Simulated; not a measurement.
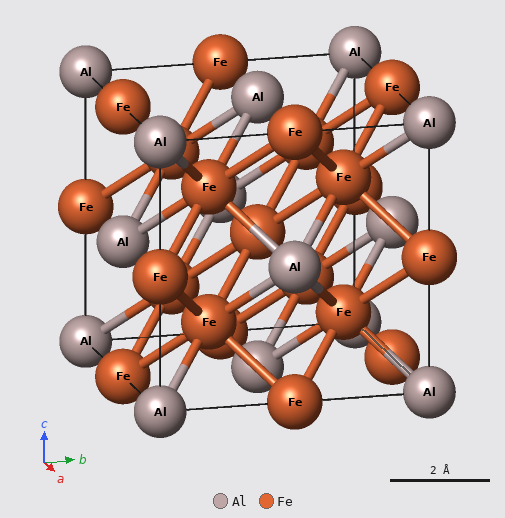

We look at a ball-and-stick model of the crystal slightly off an axis. The box is the conventional unit cell; atoms on or close to its faces, edges and corners are drawn wherever they repeat. Cell: a = 5.66 Å, b = 5.66 Å, c = 5.66 Å, α = 90.00°, β = 90.00°, γ = 90.00°.

The model was built from a structure listed in the Materials Project. Earlier steps of the study may have refined or changed the cell and positions. An electronic-structure calculation with the program was run on it.

Q: In words:

A: The material is AlFe3. The symmetry is that of Fm-3m (No. 225), on a face-centred cubic lattice. Among the common structure types it is D0₃ (BiF₃ or Fe₃Al type). With Z = 4, the cell contains 4 Al, 12 Fe. Al is linked to eight Fe in a cubic arrangement at about 2.5 Å. Fe takes two kinds of site: 4b with eight Fe in a cubic arrangement at about 2.5 Å; 8c with four Al and four Fe in a cubic arrangement (about 2.5 Å to Al, 2.5 Å to Fe). Some metal-metal contacts may not be counted. The bonds build a three-dimensional framework.

Run with DFT PBEsol, scalar-relativistic, plane waves, PAW and these settings: a kinetic-energy cutoff of 420 eV, k-points about 0.16 Å⁻¹ apart, Gaussian smearing of 0.1 eV, collinear spins.

Q: Which atoms carry magnetic moments in this run, and how do they order?

A: The state reached is ferromagnetic. Sizes: Fe 1.8 to 2.3 μB; net moment 5.8 μB in the run's cell of 4 atoms.

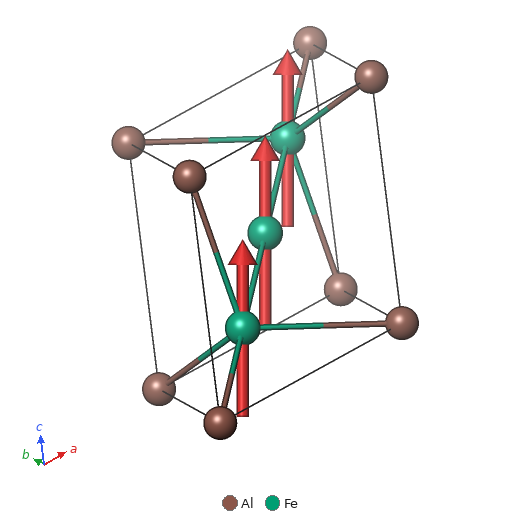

Site moments above 0.25 μB as arrows, small induced ones on non-metal atoms left out (red along the largest or up, blue against, purple across). The run's cell of 4 atoms is drawn, so axes and origin can differ from the first picture.

Q: How large a gap does the method give, if there is one?

A: No gap: in this calculation bands cross the Fermi level.

Q: Predict the Bader charges.

A: Al +1.65 e; Fe -0.78 to -0.08 e.

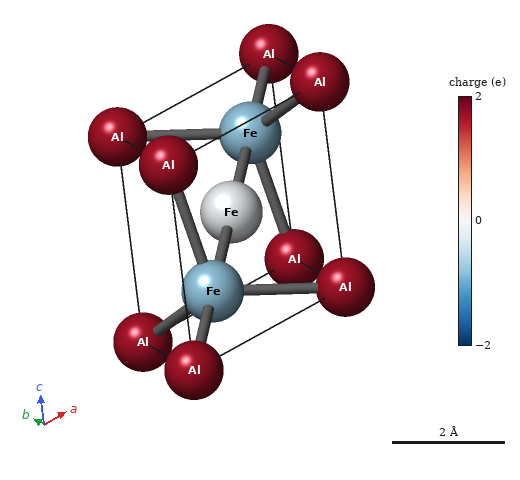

The atoms coloured by those charges. The run's cell of 4 atoms is drawn, so axes and origin can differ from the first picture.

Q: Is the structure relaxed at this level of theory?

A: Yes. All forces vanish to within 0.01 eV/Å. The pressure is 0.0 GPa, close to zero.

Time and hardware: a run of the calculation behind this (4 atoms in its input, 2 SCF iterations) took 2.8 min (wall time) on one thread of AMD EPYC (Zen 3), with a peak memory of 0.54 GiB. Command: `dft run input.yaml --threads 1 --pin off --max-ram 2560MiB --backend cpu --events-out ev --progress --plain --runs-dir out`. The host was shared, and the program was a development build.
